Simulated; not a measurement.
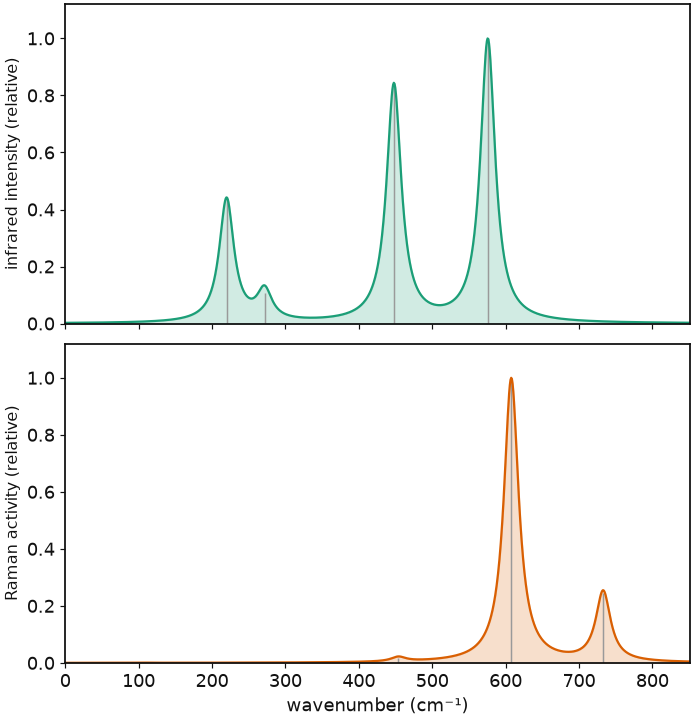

Caption: Infrared and Raman spectrum of the zone-centre phonons for SnO₂, space group P4_2/mnm (No. 136). Lines are broadened by Lorentzians of 24 cm⁻¹ full width; each panel is scaled to its strongest line. These are zero-field (TO) frequencies; inactive modes don't show.

The strongest infrared line is at 575.7 cm⁻¹, followed by 447.8 (84 % of it), 219.8 (44 % of it) and 271.5 (11 % of it). The strongest Raman line is at 607.7 cm⁻¹, followed by 732.9 (25 % of it). No mode is active in both spectra, the mutual exclusion of a crystal with an inversion centre.

Method: static Raman activity and infrared intensity of zone-centre phonons of an insulator with atoms at rest in the given cell, summed over the level, zero field, imaginary frequencies are negative; plane waves with PAW datasets. Level: PBEsol, no spin polarisation.

- wave cutoff: 420 eV
- k mesh: 6×6×8
- occupations: fixed
- pressure: 0 GPa

Starting cell:
```
CELL_PARAMETERS angstrom
4.76913 0.00000 0.00000
0.00000 4.76913 0.00000
0.00000 0.00000 3.21203
ATOMIC_POSITIONS crystal
Sn 0.00000 0.00000 0.00000
Sn 0.50000 0.50000 0.50000
O 0.30627 0.30627 0.00000
O 0.19373 0.80627 0.50000
O 0.69373 0.69373 0.00000
O 0.80627 0.19373 0.50000
```

Note: response not fully shown to be converged on the k mesh.

Timing: the PBEsol phonon run behind this took 12 min of wall time on 2 threads of Arm Neoverse V1, with a peak memory of 1.8 GiB. Launch command: `dft run input.yaml --threads 2 --pin off --max-ram 7168MiB --backend cpu --events-out ev --progress --plain --runs-dir out`. The host was shared with other jobs. The program was a development build.
